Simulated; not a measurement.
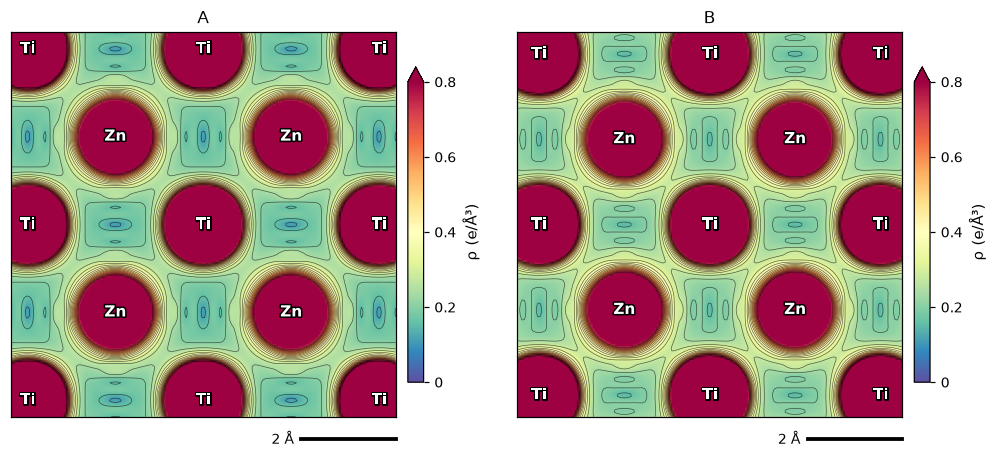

TiZn$_{3}$. The valence electron density of two cells that differ in size, on the (001) plane of each (indices in the axes of the calculation cell), at one length scale and on one colour scale: A has 13.1 Å³ an atom and B 12.0.

Space group Pm-3m; computed without spin polarisation.

Computed with DFT LDA, scalar-relativistic, plane waves, PAW.

Core electrons are frozen (PAW), and the valence fields are smoothed inside the atomic spheres.

What changes from the larger cell to the smaller?

Answer. From the larger cell to the smaller, Ti–Zn goes from 2.64 to 2.57 Å, and the density at its midpoint from 0.25 to 0.28 e/Å³; the pressure goes from 8 to 25 GPa.

Of two timed runs behind this (LDA cell relaxation; inputs of 4 atoms), the shorter needed 47 s of wall time and the longer 66 s, on one thread of Arm Neoverse V1. The hosts were shared, and the program was a development build.
